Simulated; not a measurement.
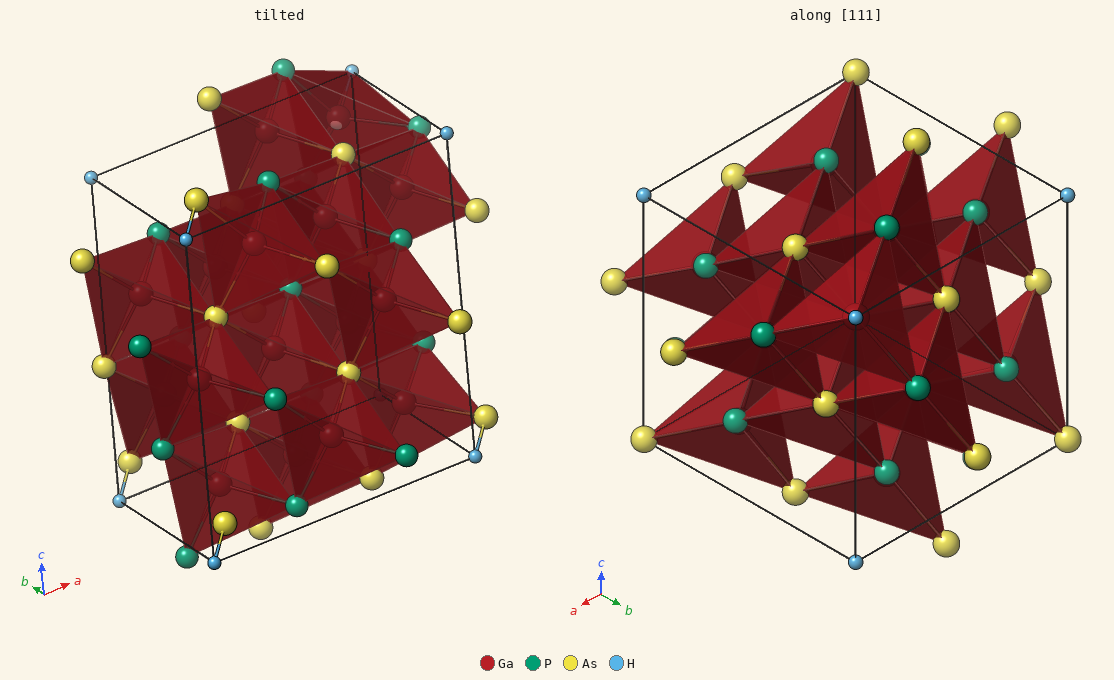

This polyhedral model is shown slightly off an axis and along [111]. Atoms at the boundary of the simulation cell (the box) are drawn once for each face, edge or corner they touch. A few atoms beyond the faces are included.

The solid is Ga$_{14}$As$_{7}$P$_{7}$H. All rotations and mirrors are lost; the group is P1. One cell contains 14 Ga, 7 As, 7 P, 1 H, 29 atoms in all. Each P atom is coordinated by four Ga in a distorted tetrahedral arrangement. Around each H lies one Ga and one As in a nearly linear arrangement. The bonds build a three-dimensional framework.

The structure was taken from a structure listed in the Materials Project, repeated into a supercell with a point defect put in. The atoms were relaxed in a fixed cell with DFT PBE, scalar-relativistic, plane waves, PAW.

The PBE relaxation behind this (29 atoms in its input) took 2 min (wall time) on 4 threads of Intel Xeon 6975P-C (Granite Rapids), with a peak memory of 2.5 GiB. The host was shared with other jobs. The program was a development build.
